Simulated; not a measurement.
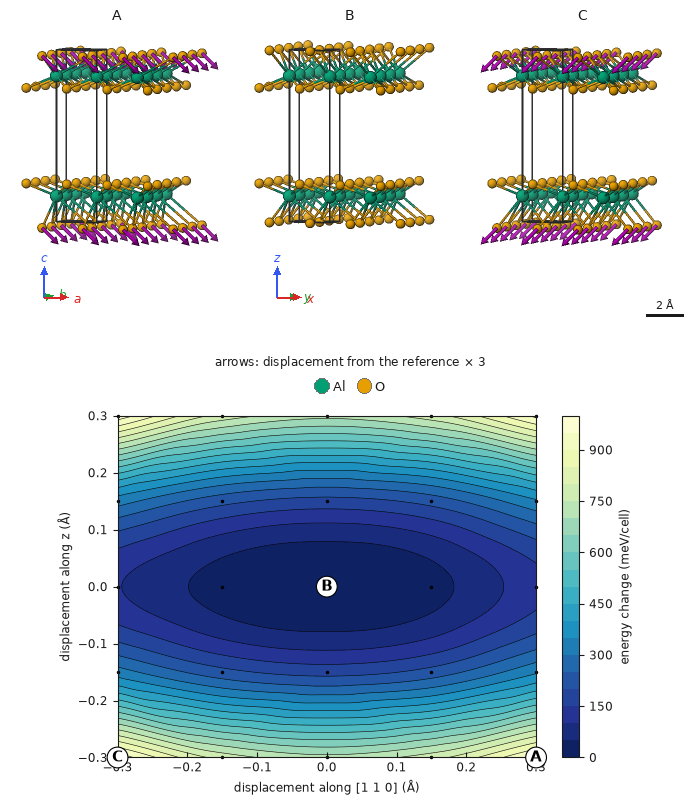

Crystalline Al2O3 (P-6m2): an O atom (one in each cell of 5 atoms) is moved over the plane of the Cartesian directions [1 1 0] and z, all else fixed. The map is interpolated between the computed points (dots). The lettered frames are marked on it. The picture is a ball-and-stick view of the cell of the calculation, repeated 2 × 3 × 1 with one cell outlined, seen nearly along the normal of the scanned plane. Purple arrows: displacements from the reference.

Computed with DFT LDA, scalar-relativistic, plane waves, PAW. (plane-wave cutoff 420 eV; k-point mesh 12 × 12 × 4; occupations gaussian; smearing width 0.05 eV; no spin polarisation). Energies (free energies at the smearing named) are counted from the cell as listed in its source, which wasn't relaxed.

Question: Describe the energy landscape.

Answer: In pairs of (displacement along [1 1 0] (Å); displacement along z (Å)): the lowest computed point lies at (0.00, 0.00) (0 meV/cell), the highest at (−0.30, −0.30), (−0.30, 0.30) (982 meV/cell).  Over the ranges scanned the energy rises more along the second axis, the displacement along z. The frames lie at A (0.30, −0.30): 964 meV/cell, B (0.00, 0.00): 0 meV/cell, C (−0.30, −0.30): 982 meV/cell.

Limits of the set-up: without a dispersion correction the spacing of layers or molecules that only dispersion holds together is unreliable.

Run times: 15 of the runs behind this (LDA single point; inputs of 5 atoms) took 15 to 69 s of wall time each (median 57 s), on one thread of Intel Xeon at 2.5 GHz (Skylake/Cascade Lake). Launch command: `dft run input.yaml --threads 1 --pin off --max-ram 2560MiB --backend cpu --events-out ev --progress --plain --runs-dir out`. The hosts were shared, and the program was a development build.
